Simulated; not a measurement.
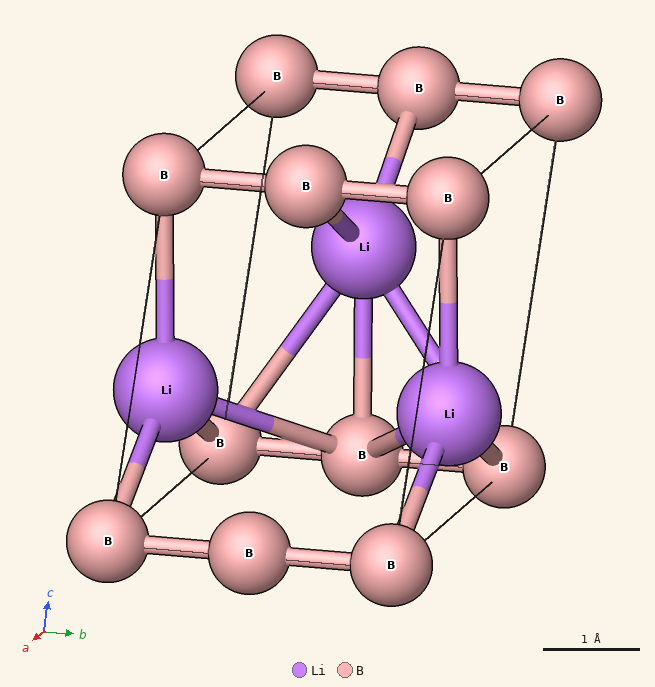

This ball-and-stick model is shown slightly off an axis. The parallelepiped is the conventional unit cell.

Bonds shown: B–B up to 1.95 Å, B–Li up to 2.76 Å (cut-off distances).

### What is the formula unit?

LiB. The cell holds 2 Li, 2 B, counting shared atoms by their share.

### Give the crystal system and centring.

Primitive monoclinic.

### Space group?

Pm (No. 6), with Li on 1b, Li on 1a, B on 1b and B on 1a.

The initial geometry was a structure listed in the Materials Project. The cell was then strained or its atoms displaced on purpose. A calculation with the program used it as input.

Cost: the PBEsol single point behind this (4 atoms in its input) took 39 s of wall time on one thread of Arm Neoverse V1, with a peak memory of 0.62 GiB. The host was shared with other jobs. The program was a development build.
